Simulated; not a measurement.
**Band-structure calculation of Sb₂Pd (part 2 of 2)**

Sb₂Pd (Pa-3, 12 atoms in the cell); DFT PBE, spin-orbit coupling, plane waves, PAW; cutoff 420 eV, 6×6×6 k-mesh, Gaussian smearing of 0.1 eV. The structure derives from an entry of the Crystallography Open Database.

Geometry of the input (Å; fractional positions):
```
6.5671  0.0000  0.0000
0.0000  6.5671  0.0000
0.0000  0.0000  6.5671
Sb 0.3735  0.3735  0.3735
Sb 0.1265  0.6265  0.8735
Sb 0.8735  0.1265  0.6265
Sb 0.6265  0.8735  0.1265
Sb 0.6265  0.6265  0.6265
Sb 0.8735  0.3735  0.1265
Sb 0.1265  0.8735  0.3735
Sb 0.3735  0.1265  0.8735
Pd 0.0000  0.0000  0.0000
Pd 0.5000  0.0000  0.5000
Pd 0.5000  0.5000  0.0000
Pd 0.0000  0.5000  0.5000
```

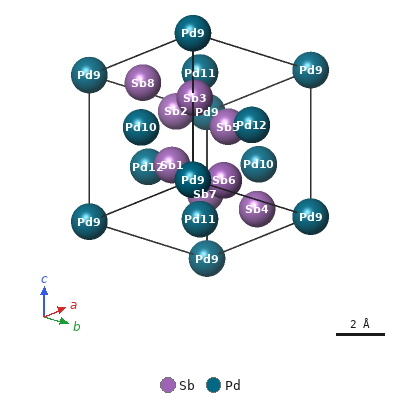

**Figure 1.** The input geometry (spheres-only view of the cell of the calculation, seen at an oblique angle; atoms are numbered from 1 in the order of the input).

**Output, continued**
```
  k-point 1: bands = ["-72.3360", "-72.3360", "-72.3360", "-72.3360", "-72.3360", "-72.3360", "-72.3360", "-72.3360", "-41.1643", "-41.1643", "-41.1642", "-41.1642", "-41.1642", "-41.1642", "-41.1641", "-41.1641", "-36.7242", "-36.7242", "-36.7242", "-36.7242", "-36.7239", "-36.7239", "-36.7239", "-36.7239", "-36.6577", "-36.6577", "-36.6575", "-36.6575", "-36.6575", "-36.6575", "-36.6575", "-36.6575", "-16.9874", "-16.9874", "-16.9871", "-16.9871", "-16.9867", "-16.9867", "-16.9819", "-16.9819",
      "-16.9545", "-16.9545", "-16.9505", "-16.9505", "-16.9503", "-16.9503", "-16.9486", "-16.9486", "-16.9439", "-16.9439", "-16.9435", "-16.9435", "-16.9426", "-16.9426", "-16.9420", "-16.9420", "-16.9400", "-16.9400", "-16.9398", "-16.9398", "-16.9359", "-16.9359", "-16.9358", "-16.9358", "-15.7701", "-15.7701", "-15.7701", "-15.7701", "-15.7680", "-15.7680", "-15.7656", "-15.7656", "-15.7372", "-15.7372", "-15.7371", "-15.7371", "-15.7311", "-15.7311", "-15.7310", "-15.7310",
      "-15.7071", "-15.7071", "-15.7033", "-15.7033", "-15.7030", "-15.7030", "-15.7010", "-15.7010", "-15.6996", "-15.6996", "-15.6935", "-15.6935", "-15.6929", "-15.6929", "-15.6921", "-15.6921", "-15.6916", "-15.6916", "-15.6900", "-15.6900", "-15.6873", "-15.6873", "-15.6865", "-15.6865", "-15.6851", "-15.6851", "-15.6846", "-15.6846", "-15.6835", "-15.6835", "-15.6833", "-15.6833", "0.8729", "0.8729", "2.6015", "2.6015", "2.8890", "2.8890", "2.8967", "2.8967",
      "4.0588", "4.0588", "4.0668", "4.0668", "4.1078", "4.1078", "5.2978", "5.2978", "7.5461", "7.5461", "7.5765", "7.5765", "7.6649", "7.6649", "8.2037", "8.2037", "8.2510", "8.2510", "8.3057", "8.3057", "8.3792", "8.3792", "8.4130", "8.4130", "8.4751", "8.4751", "8.7484", "8.7484", "8.8575", "8.8575", "9.0632", "9.0632", "9.1849", "9.1849", "9.3062", "9.3062", "9.3624", "9.3624", "9.4213", "9.4213",
      "9.4465", "9.4465", "9.5181", "9.5181", "9.5514", "9.5514", "9.6086", "9.6086", "9.7283", "9.7283", "9.7953", "9.7953", "9.8411", "9.8411", "9.8928", "9.8928", "10.0949", "10.0949", "10.4891", "10.4891", "10.7917", "10.7917", "11.0133", "11.0133", "11.0551", "11.0551", "11.9334", "11.9334", "12.2056", "12.2056", "12.3461", "12.3461", "12.3711", "12.3711", "12.6131", "12.6131", "12.9398", "12.9398", "13.7293", "13.7293",
      "15.3424", "15.3424", "15.4426", "15.4426", "15.4952", "15.4952", "15.6576", "15.6576", "16.3009", "16.3009", "16.6201", "16.6201", "16.9345", "16.9345", "17.0480", "17.0480", "18.4294", "18.4294", "18.6960", "18.6960", "18.8520", "18.8520", "19.3498", "19.3498", "19.3795", "19.3795", "19.8221", "19.8221", "19.9867", "19.9867", "20.0617", "20.0617"]
  k-point 2: bands = ["-72.3360", "-72.3360", "-72.3360", "-72.3360", "-72.3360", "-72.3360", "-72.3360", "-72.3360", "-41.1643", "-41.1643", "-41.1642", "-41.1642", "-41.1642", "-41.1642", "-41.1642", "-41.1642", "-36.7242", "-36.7242", "-36.7242", "-36.7242", "-36.7239", "-36.7239", "-36.7239", "-36.7239", "-36.6577", "-36.6577", "-36.6575", "-36.6575", "-36.6575", "-36.6575", "-36.6575", "-36.6575", "-16.9871", "-16.9871", "-16.9868", "-16.9868", "-16.9856", "-16.9856", "-16.9828", "-16.9828",
      "-16.9538", "-16.9538", "-16.9513", "-16.9513", "-16.9502", "-16.9502", "-16.9492", "-16.9492", "-16.9445", "-16.9445", "-16.9441", "-16.9441", "-16.9431", "-16.9431", "-16.9425", "-16.9425", "-16.9390", "-16.9390", "-16.9387", "-16.9387", "-16.9359", "-16.9359", "-16.9358", "-16.9358", "-15.7697", "-15.7697", "-15.7696", "-15.7696", "-15.7678", "-15.7678", "-15.7662", "-15.7662", "-15.7368", "-15.7368", "-15.7366", "-15.7366", "-15.7322", "-15.7322", "-15.7319", "-15.7319",
      "-15.7056", "-15.7056", "-15.7026", "-15.7026", "-15.7010", "-15.7010", "-15.7001", "-15.7001", "-15.6992", "-15.6992", "-15.6953", "-15.6953", "-15.6951", "-15.6951", "-15.6931", "-15.6931", "-15.6918", "-15.6918", "-15.6899", "-15.6899", "-15.6883", "-15.6883", "-15.6864", "-15.6864", "-15.6852", "-15.6852", "-15.6843", "-15.6843", "-15.6836", "-15.6836", "-15.6827", "-15.6827", "1.1379", "1.1379", "2.0825", "2.0825", "2.9672", "2.9672", "2.9810", "2.9810",
      "4.1241", "4.1241", "4.1780", "4.1780", "4.1897", "4.1897", "4.8475", "4.8475", "7.5170", "7.5170", "7.6873", "7.6873", "7.8119", "7.8119", "7.9232", "7.9232", "8.1505", "8.1505", "8.3057", "8.3057", "8.4192", "8.4192", "8.4814", "8.4814", "8.4951", "8.4951", "8.6781", "8.6781", "8.7422", "8.7422", "8.8289", "8.8289", "9.1048", "9.1048", "9.2209", "9.2209", "9.3253", "9.3253", "9.3378", "9.3378",
      "9.4282", "9.4282", "9.4867", "9.4867", "9.5865", "9.5865", "9.6307", "9.6307", "9.8190", "9.8190", "9.8539", "9.8539", "10.1881", "10.1881", "10.2067", "10.2067", "10.3899", "10.3899", "10.6133", "10.6133", "10.7452", "10.7452", "11.0036", "11.0036", "11.6471", "11.6471", "11.7639", "11.7639", "11.9629", "11.9629", "12.6640", "12.6640", "12.7982", "12.7982", "12.9583", "12.9583", "12.9765", "12.9765", "13.9854", "13.9854",
      "14.7572", "14.7572", "15.3315", "15.3315", "15.6911", "15.6911", "15.8602", "15.8602", "15.9708", "15.9708", "16.1844", "16.1844", "16.6821", "16.6821", "16.7760", "16.7760", "18.1394", "18.1394", "18.1907", "18.1907", "18.6799", "18.6799", "18.7601", "18.7601", "19.1519", "19.1519", "19.3063", "19.3063", "19.6385", "19.6385", "20.1254", "20.1254"]
  k-point 23: bands = ["-72.3360", "-72.3360", "-72.3360", "-72.3360", "-72.3360", "-72.3360", "-72.3360", "-72.3360", "-41.1643", "-41.1643", "-41.1642", "-41.1642", "-41.1642", "-41.1642", "-41.1642", "-41.1642", "-36.7241", "-36.7241", "-36.7241", "-36.7241", "-36.7241", "-36.7241", "-36.7238", "-36.7238", "-36.6577", "-36.6577", "-36.6575", "-36.6575", "-36.6575", "-36.6575", "-36.6575", "-36.6575", "-16.9856", "-16.9856", "-16.9856", "-16.9856", "-16.9856", "-16.9856", "-16.9813", "-16.9813",
      "-16.9521", "-16.9521", "-16.9521", "-16.9521", "-16.9521", "-16.9521", "-16.9521", "-16.9521", "-16.9450", "-16.9450", "-16.9450", "-16.9450", "-16.9450", "-16.9450", "-16.9449", "-16.9449", "-16.9393", "-16.9393", "-16.9350", "-16.9350", "-16.9350", "-16.9350", "-16.9350", "-16.9350", "-15.7734", "-15.7734", "-15.7647", "-15.7647", "-15.7647", "-15.7647", "-15.7647", "-15.7647", "-15.7393", "-15.7393", "-15.7346", "-15.7346", "-15.7346", "-15.7346", "-15.7346", "-15.7346",
      "-15.7012", "-15.7012", "-15.7012", "-15.7012", "-15.7012", "-15.7012", "-15.7008", "-15.7008", "-15.6984", "-15.6984", "-15.6984", "-15.6984", "-15.6984", "-15.6984", "-15.6950", "-15.6950", "-15.6882", "-15.6882", "-15.6882", "-15.6882", "-15.6882", "-15.6882", "-15.6866", "-15.6866", "-15.6866", "-15.6866", "-15.6866", "-15.6866", "-15.6856", "-15.6856", "-15.6796", "-15.6796", "2.5833", "2.5833", "2.5842", "2.5842", "2.5842", "2.5842", "2.5842", "2.5842",
      "3.5483", "3.5483", "3.5483", "3.5483", "3.5483", "3.5483", "3.5574", "3.5574", "7.6399", "7.6399", "7.6441", "7.6441", "7.6441", "7.6441", "7.6441", "7.6441", "8.2122", "8.2122", "8.2652", "8.2652", "8.2652", "8.2652", "8.2652", "8.2652", "9.2416", "9.2416", "9.2416", "9.2416", "9.2416", "9.2416", "9.3288", "9.3288", "9.4143", "9.4143", "9.4560", "9.4560", "9.4560", "9.4560", "9.4560", "9.4560",
      "9.6798", "9.6798", "9.7218", "9.7218", "9.7218", "9.7218", "9.7218", "9.7218", "10.0102", "10.0102", "10.1562", "10.1562", "10.1562", "10.1562", "10.1562", "10.1562", "11.6537", "11.6537", "11.6537", "11.6537", "11.6537", "11.6537", "12.0074", "12.0074", "12.2453", "12.2453", "12.2453", "12.2453", "12.2453", "12.2453", "12.2584", "12.2584", "12.2727", "12.2727", "12.4098", "12.4098", "12.4098", "12.4098", "12.4098", "12.4098",
      "14.6958", "14.6958", "14.6958", "14.6958", "14.6958", "14.6958", "14.8536", "14.8536", "15.4203", "15.4203", "15.4627", "15.4627", "15.4627", "15.4627", "15.4627", "15.4627", "18.8316", "18.8316", "19.0957", "19.0957", "19.0957", "19.0957", "19.0957", "19.0957", "19.1762", "19.1762", "19.3769", "19.3769", "19.3769", "19.3769", "19.3769", "19.3769"]
--- Löwdin populations: 12 sites ---
  site symbol       q [e]
     0     Sb     15.2381
     1     Sb     15.2381
     2     Sb     15.2381
     3     Sb     15.2381
     4     Sb     15.2381
     5     Sb     15.2381
     6     Sb     15.2381
     7     Sb     15.2381
     8     Pd     17.2437
     9     Pd     17.2437
    10     Pd     17.2437
    11     Pd     17.2437
  spilling = 0.005834 (of n_electrons = 192.000000)
```

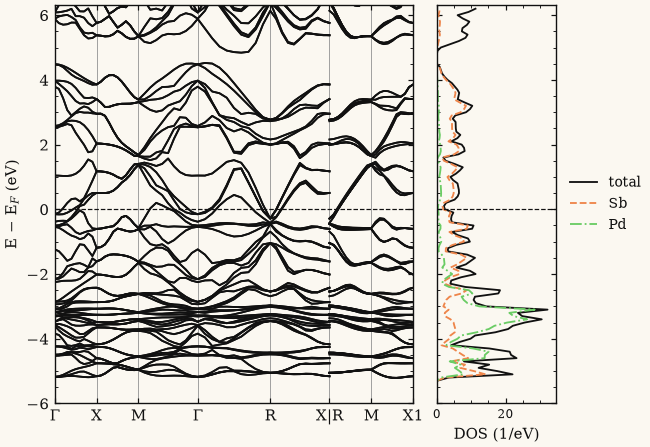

**Figure 2.** Band structure along Γ–X–M–Γ–R–X|R–M–X1 and density of states (projected on Löwdin-orthogonalised atomic shells), with energies from the Fermi level. Bands cross the Fermi level: a metal at this level of theory.

**Summary**

```csv
quantity,value
outcome,converged
space group (tolerance 0.01 Å),Pa-3 (205)
electrons treated,192
free energy,−79798.8776 eV
Fermi energy,12.696 eV
gap on the k-point mesh,none (metallic)
net moment of the cell,0.00 μB
integrated absolute moment,0.00 μB
pressure,0.05 GPa
largest force (length of the vector),0.010 eV/Å
hardware,"4 threads of Arm Neoverse N1, 24 GiB of memory available, shared host"
wall time,21 min (CPU time 85 min)
peak memory,7.2 GiB
```
